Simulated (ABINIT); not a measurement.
**BiTe: geometry relaxation (part 1 of 2)**

System: BiTe (Fm-3m, 2 atoms in the cell).
Method: Kohn-Sham DFT of a periodic cell, PBE, JTH PAW PBE v2.0, no spin polarisation (ABINIT 10.8.3).

The structure derives from an entry of the Crystallography Open Database.

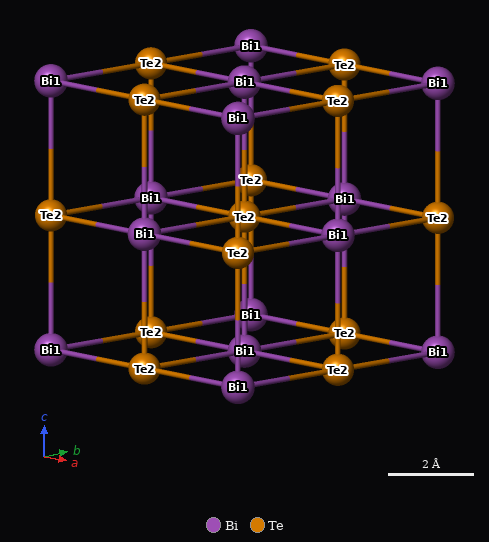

Figure 1. The structure as given in the input (ball-and-stick view of the cell 4 times as large as that of the calculation, set on its symmetry axes, seen at an oblique angle; atoms are numbered from 1 in the order of the input). An atom can appear more than once, as a periodic image. Near neighbours in the periodic cell (some may lie outside the picture): Bi has 6 Te at 3.23 to 3.24 Å; Te has 6 Bi at 3.23 to 3.24 Å.

## Results in brief

| quantity | value |
| --- | --- |
| outcome | converged |
| space group (tolerance 0.01 Å) | Fm-3m (225) |
| electrons treated | 21 |
| free energy | −2190.0122 eV |
| Fermi energy | 0.151 eV |
| gap on the k-point mesh | none (metallic) |
| pressure | 0.00 GPa |
| final volume | 68.54 Å³ |
| largest force (length of the vector) at the end | under 0.001 eV/Å |
| final cell | a = 4.594 Å, b = 4.594 Å, c = 4.594 Å, α = 60.00°, β = 60.00°, γ = 60.00° |
| hardware | 1 thread of Arm Neoverse V2, 24 GiB of memory available, shared host |
| wall time | 55 s |
| peak memory | 0.16 GiB |

## Remarks

Spin–orbit coupling is left out, which matters for Bi.

## The input
```
# Pseudopotentials
pp_dirpath "./"
pseudos "Bi.GGA_PBE-JTH.xml, Te.GGA_PBE-JTH.xml"

# Structure
acell 4.5749808743 4.5749808743 4.5749808743 Angstrom
rprim
     0.0000000000     0.7071067812     0.7071067812
     0.7071067812     0.0000000000     0.7071067812
     0.7071067812     0.7071067812     0.0000000000
ntypat 2
znucl 83 52
natom 2
typat 1 2
chkprim 0
chksymtnons 0
tolsym 1.0e-6
xred
            0.0            0.0            0.0
            1/2            1/2            1/2

# Plane-wave basis
ecut 22.0
pawecutdg 44.0
pawxcdev 0
ecutsm 0.5

# k points
kptopt 1
ngkpt 5 5 5
nshiftk 1
shiftk 0.0 0.0 0.0

# Exchange and correlation
ixc 11

# Bands and occupations
nband 15
occopt 3
tsmear 0.05 eV

# SCF cycle
nstep 80
tolvrs 1.0e-10

# Output
iomode 3
prteig 0
prtebands 0
prtwf 0
prtden 0

# Relaxation
ionmov 2
optcell 2
ntime 50
tolmxf 2.0e-5
dilatmx 1.08
```

Run as:
```bash
abinit run.abi > log 2>&1
```

## The program's output
```
.Version 10.8.3 of ABINIT
 Symmetries : space group Fm -3 m (#225); Bravais cF (face-center cubic)
================================================================================
 Values of the parameters that define the memory need of the present run
     intxc =       0    ionmov =       2      iscf =      17    lmnmax =      18
     lnmax =       6     mgfft =      40  mpssoang =       3    mqgrid =    3001
     natom =       2  nloc_mem =       2    nspden =       1   nspinor =       1
    nsppol =       1      nsym =      48    n1xccc =       1    ntypat =       2
    occopt =       3   xclevel =       2
       mpw =        2854          nfft =       64000          nkpt =          10
 PAW method is used; the additional fine FFT grid is defined by:
   mgfftf=        60    nfftf =    216000
================================================================================
================================================================================

--------------------------------------------------------------------------------
------------- Echo of variables that govern the present computation ------------
--------------------------------------------------------------------------------
 -outvars: echo values of preprocessed input variables --------
            acell      8.6454608837E+00  8.6454608837E+00  8.6454608837E+00 Bohr
              amu      2.08980370E+02  1.27600000E+02
          chkprim           0
      chksymtnons           0
          dilatmx      1.08000000E+00
             ecut      2.20000000E+01 Hartree
           ecutsm      5.00000000E-01 Hartree
           ionmov           2
              ixc          11
         kptrlatt        5    0    0      0    5    0      0    0    5
          kptrlen      4.32273044E+01
            natom           2
            nband          15
            ngfft          40      40      40
          ngfftdg          60      60      60
             nkpt          10
            nstep          80
             nsym          48
            ntime          50
           ntypat           2
           occopt           3
          optcell           2
        pawecutdg      4.40000000E+01 Hartree
         pawxcdev           0
           prtden           0
        prtebands           0
           prteig           0
            prtwf           0
            rprim      0.0000000000E+00  7.0710678120E-01  7.0710678120E-01
                       7.0710678120E-01  0.0000000000E+00  7.0710678120E-01
                       7.0710678120E-01  7.0710678120E-01  0.0000000000E+00
          spgroup         225
           tolmxf      2.00000000E-05
           tolsym      1.00000000E-06
           tolvrs      1.00000000E-10
           tsmear      1.83746611E-03 Hartree
            typat      1  2
           useylm           1
           xangst      0.0000000000E+00  0.0000000000E+00  0.0000000000E+00
                       3.2350000001E+00  3.2350000001E+00  3.2350000001E+00
            xcart      0.0000000000E+00  0.0000000000E+00  0.0000000000E+00
                       6.1132640175E+00  6.1132640175E+00  6.1132640175E+00
             xred      0.0000000000E+00  0.0000000000E+00  0.0000000000E+00
                       5.0000000000E-01  5.0000000000E-01  5.0000000000E-01
            znucl       83.00000   52.00000

================================================================================

 chkinp: Checking input parameters for consistency.

================================================================================
== DATASET  1 ==================================================================

--- !DatasetInfo
iteration_state: {dtset: 1, }
dimensions: {natom: 2, nkpt: 10, mband: 15, nsppol: 1, nspinor: 1, nspden: 1, mpw: 2854, }
cutoff_energies: {ecut:  22.0, pawecutdg:  44.0, }
electrons: {nelect:   2.10000000E+01, charge:   0.00000000E+00, occopt:   3.00000000E+00, tsmear:   1.83746611E-03, }
meta: {optdriver: 0, ionmov: 2, optcell: 2, iscf: 17, paral_kgb: 0, }
...

 Exchange-correlation functional for the present dataset will be:
  GGA: Perdew-Burke-Ernzerhof functional - ixc=11
  J.P.Perdew, K.Burke, M.Ernzerhof, PRL 77, 3865 (1996)

 Real(R)+Recip(G) space primitive vectors, cartesian coordinates (Bohr,Bohr^-1):
 R(1)=  0.0000000  6.1132640  6.1132640  G(1)= -0.0817894  0.0817894  0.0817894
 R(2)=  6.1132640  0.0000000  6.1132640  G(2)=  0.0817894 -0.0817894  0.0817894
 R(3)=  6.1132640  6.1132640  0.0000000  G(3)=  0.0817894  0.0817894 -0.0817894
 Unit cell volume ucvol=  4.5692977E+02 bohr^3
 Angles (23,13,12)=  6.00000000E+01  6.00000000E+01  6.00000000E+01 degrees

 Coarse grid specifications (used for wave-functions):

 getcut: wavevector=  0.0000  0.0000  0.0000  ngfft=  40  40  40
         ecut(hartree)=     25.661   => boxcut(ratio)=   2.02895

 Fine grid specifications (used for densities):

 getcut: wavevector=  0.0000  0.0000  0.0000  ngfft=  60  60  60
         ecut(hartree)=     51.322   => boxcut(ratio)=   2.15203

--- Pseudopotential description ------------------------------------------------
- pspini: atom type   1  psp file is ./Bi.GGA_PBE-JTH.xml
 Pseudopotential format is: paw10
 basis_size (lnmax)=  6 (lmn_size= 18), orbitals=   0   0   1   1   2   2
 Spheres core radius: rc_sph= 2.41230754
 Shapefunction is BESSEL type: shapef(r,l)=aa(1,l)*jl(q(1,l)*r)+aa(2,l)*jl(q(2,l)*r)
 Radius for shape functions =  2.20555141
 Compensation charge density is not taken into account in XC energy/potential

- pspini: atom type   2  psp file is ./Te.GGA_PBE-JTH.xml
 Pseudopotential format is: paw10
 basis_size (lnmax)=  4 (lmn_size=  8), orbitals=   0   0   1   1
 Spheres core radius: rc_sph= 2.31107438
 Shapefunction is SIN type: shapef(r)=[sin(pi*r/rshp)/(pi*r/rshp)]**2
 Radius for shape functions =  2.10488624
 Compensation charge density is not taken into account in XC energy/potential

   2.90070400E+03                                ecore*ucvol(ha*bohr**3)
--------------------------------------------------------------------------------

================================================================================

=== [ionmov= 2] Broyden-Fletcher-Goldfarb-Shanno method (forces)
================================================================================

--- Iteration: ( 1/50) Internal Cycle: (1/1)
--------------------------------------------------------------------------------

---SELF-CONSISTENT-FIELD CONVERGENCE--------------------------------------------

--- !BeginCycle
iteration_state: {dtset: 1, itime: 1, icycle: 1, }
solver: {iscf: 17, nstep: 80, nline: 4, wfoptalg: 10, }
tolerances: {tolvrs: 1.00E-10, }
...

     iter   Etot(hartree)      deltaE(h)  residm     nres2
 ETOT  1  -77.650728838743    -7.765E+01 2.881E+01 1.293E+01
 ETOT  2  -80.498485819126    -2.848E+00 2.962E-01 8.091E+00
 ETOT  3  -80.485340927037     1.314E-02 8.130E-02 2.057E+00
 ETOT  4  -80.483048070262     2.293E-03 1.886E-02 8.042E-01
 ETOT  5  -80.481924525446     1.124E-03 1.956E-03 2.359E-01
 ETOT  6  -80.481350495830     5.740E-04 1.530E-03 5.518E-03
 ETOT  7  -80.481405549971    -5.505E-05 3.319E-04 1.562E-03
 ETOT  8  -80.481408244804    -2.695E-06 3.343E-04 2.506E-04
 ETOT  9  -80.481408557887    -3.131E-07 1.326E-04 4.050E-05
 ETOT 10  -80.481408615267    -5.738E-08 1.211E-04 1.850E-06
 ETOT 11  -80.481408616893    -1.626E-09 1.404E-04 1.288E-07
 ETOT 12  -80.481408616864     2.859E-11 1.155E-04 4.129E-09
 ETOT 13  -80.481408616888    -2.379E-11 1.296E-04 7.982E-10
 ETOT 14  -80.481408616883     5.713E-12 9.801E-05 1.211E-10
 ETOT 15  -80.481408616886    -3.297E-12 1.089E-04 1.057E-11

 At SCF step   15       nres2   =  1.06E-11 < tolvrs=  1.00E-10 =>converged.

 Cartesian components of stress tensor (hartree/bohr^3)
  sigma(1 1)= -2.04991170E-05  sigma(3 2)=  0.00000000E+00
  sigma(2 2)= -2.04991170E-05  sigma(3 1)=  0.00000000E+00
  sigma(3 3)= -2.04991170E-05  sigma(2 1)=  0.00000000E+00

--- !ResultsGS
iteration_state: {dtset: 1, itime: 1, icycle: 1, }
comment   : Summary of ground state results
lattice_vectors:
- [  0.0000000,   6.1132640,   6.1132640, ]
- [  6.1132640,   0.0000000,   6.1132640, ]
- [  6.1132640,   6.1132640,   0.0000000, ]
lattice_lengths: [   8.64546,    8.64546,    8.64546, ]
lattice_angles: [ 60.000,  60.000,  60.000, ] # degrees, (23, 13, 12)
lattice_volume:   4.5692977E+02
convergence: {deltae: -3.297E-12, res2:  1.057E-11, residm:  1.089E-04, diffor: null, }
etotal    :  -8.04814086E+01
entropy   :   0.00000000E+00
fermie    :   8.15935099E-03
cartesian_stress_tensor: # hartree/bohr^3
- [ -2.04991170E-05,   0.00000000E+00,   0.00000000E+00, ]
- [  0.00000000E+00,  -2.04991170E-05,   0.00000000E+00, ]
- [  0.00000000E+00,   0.00000000E+00,  -2.04991170E-05, ]
pressure_GPa:   6.0310E-01
xred      :
- [  0.0000E+00,   0.0000E+00,   0.0000E+00, Bi]
- [  5.0000E-01,   5.0000E-01,   5.0000E-01, Te]
cartesian_forces: # hartree/bohr
- [ -0.00000000E+00,  -0.00000000E+00,  -0.00000000E+00, ]
- [ -0.00000000E+00,  -0.00000000E+00,  -0.00000000E+00, ]
force_length_stats: {min:   0.00000000E+00, max:   0.00000000E+00, mean:   0.00000000E+00, }
...

 Integrated electronic density in atomic spheres:
 ------------------------------------------------
 Atom  Sphere_radius  Integrated_density
    1        2.41231         12.11257922
    2        2.31107          3.07608802

---OUTPUT-----------------------------------------------------------------------

 Cartesian coordinates (xcart) [bohr]
  0.00000000000000E+00  0.00000000000000E+00  0.00000000000000E+00
  6.11326401745876E+00  6.11326401745876E+00  6.11326401745876E+00
 Reduced coordinates (xred)
  0.00000000000000E+00  0.00000000000000E+00  0.00000000000000E+00
  5.00000000000000E-01  5.00000000000000E-01  5.00000000000000E-01
 Cartesian forces (fcart) [Ha/bohr]; max,rms= 0.00000E+00 0.00000E+00 (free atoms)
 -0.00000000000000E+00 -0.00000000000000E+00 -0.00000000000000E+00
 -0.00000000000000E+00 -0.00000000000000E+00 -0.00000000000000E+00
 Gradient of E wrt nuclear positions in reduced coordinates (gred)
  0.00000000000000E+00  0.00000000000000E+00  0.00000000000000E+00
  0.00000000000000E+00  0.00000000000000E+00  0.00000000000000E+00
 Scale of Primitive Cell (acell) [bohr]
  8.64546088369314E+00  8.64546088369314E+00  8.64546088369314E+00
 Real space primitive translations (rprimd) [bohr]
  0.00000000000000E+00  6.11326401745876E+00  6.11326401745876E+00
  6.11326401745876E+00  0.00000000000000E+00  6.11326401745876E+00
  6.11326401745876E+00  6.11326401745876E+00  0.00000000000000E+00
 Unitary Cell Volume (ucvol) [Bohr^3]=  4.56929768395256E+02
 Angles (23,13,12)= [degrees]
  6.00000000000000E+01  6.00000000000000E+01  6.00000000000000E+01
 Lengths [Bohr]
  8.64546088385761E+00  8.64546088385761E+00  8.64546088385761E+00
 Stress tensor in cartesian coordinates (strten) [Ha/bohr^3]
 -2.04991169868492E-05  0.00000000000000E+00  0.00000000000000E+00
  0.00000000000000E+00 -2.04991169868423E-05  0.00000000000000E+00
  0.00000000000000E+00  0.00000000000000E+00 -2.04991169868458E-05
 Total energy (etotal) [Ha]= -8.04814086168858E+01

--- Iteration: ( 2/50) Internal Cycle: (1/1)
--------------------------------------------------------------------------------

---SELF-CONSISTENT-FIELD CONVERGENCE--------------------------------------------

--- !BeginCycle
iteration_state: {dtset: 1, itime: 2, icycle: 1, }
solver: {iscf: 17, nstep: 80, nline: 4, wfoptalg: 10, }
tolerances: {tolvrs: 1.00E-10, }
...

     iter   Etot(hartree)      deltaE(h)  residm     nres2
 ETOT  1  -80.481483720489    -8.048E+01 1.826E-04 1.253E-02
 ETOT  2  -80.481427762327     5.596E-05 3.935E-05 4.881E-04
 ETOT  3  -80.481424658909     3.103E-06 3.448E-05 1.354E-04
 ETOT  4  -80.481424474302     1.846E-07 2.908E-05 8.055E-06
 ETOT  5  -80.481424542512    -6.821E-08 2.359E-05 2.232E-06
 ETOT  6  -80.481424550572    -8.060E-09 1.926E-05 3.099E-07
 ETOT  7  -80.481424553049    -2.477E-09 1.527E-05 5.551E-08
 ETOT  8  -80.481424553553    -5.040E-10 1.239E-05 3.668E-09
 ETOT  9  -80.481424553547     5.784E-12 9.673E-06 1.535E-10
 ETOT 10  -80.481424553555    -7.844E-12 7.840E-06 5.151E-11

 At SCF step   10       nres2   =  5.15E-11 < tolvrs=  1.00E-10 =>converged.

 Cartesian components of stress tensor (hartree/bohr^3)
  sigma(1 1)= -1.72858018E-05  sigma(3 2)=  0.00000000E+00
  sigma(2 2)= -1.72858018E-05  sigma(3 1)=  0.00000000E+00
  sigma(3 3)= -1.72858018E-05  sigma(2 1)=  0.00000000E+00

--- !ResultsGS
iteration_state: {dtset: 1, itime: 2, icycle: 1, }
comment   : Summary of ground state results
lattice_vectors:
- [  0.0000000,   6.1170235,   6.1170235, ]
- [  6.1170235,   0.0000000,   6.1170235, ]
- [  6.1170235,   6.1170235,   0.0000000, ]
lattice_lengths: [   8.65078,    8.65078,    8.65078, ]
lattice_angles: [ 60.000,  60.000,  60.000, ] # degrees, (23, 13, 12)
lattice_volume:   4.5777329E+02
convergence: {deltae: -7.844E-12, res2:  5.151E-11, residm:  7.840E-06, diffor: null, }
etotal    :  -8.04814246E+01
entropy   :   0.00000000E+00
fermie    :   7.75881665E-03
cartesian_stress_tensor: # hartree/bohr^3
- [ -1.72858018E-05,   0.00000000E+00,   0.00000000E+00, ]
- [  0.00000000E+00,  -1.72858018E-05,   0.00000000E+00, ]
- [  0.00000000E+00,   0.00000000E+00,  -1.72858018E-05, ]
pressure_GPa:   5.0857E-01
xred      :
- [  0.0000E+00,   0.0000E+00,   0.0000E+00, Bi]
- [  5.0000E-01,   5.0000E-01,   5.0000E-01, Te]
cartesian_forces: # hartree/bohr
- [ -0.00000000E+00,  -0.00000000E+00,  -0.00000000E+00, ]
- [ -0.00000000E+00,  -0.00000000E+00,  -0.00000000E+00, ]
force_length_stats: {min:   0.00000000E+00, max:   0.00000000E+00, mean:   0.00000000E+00, }
...

 Integrated electronic density in atomic spheres:
 ------------------------------------------------
 Atom  Sphere_radius  Integrated_density
    1        2.41231         12.11200546
    2        2.31107          3.06159556

---OUTPUT-----------------------------------------------------------------------
```
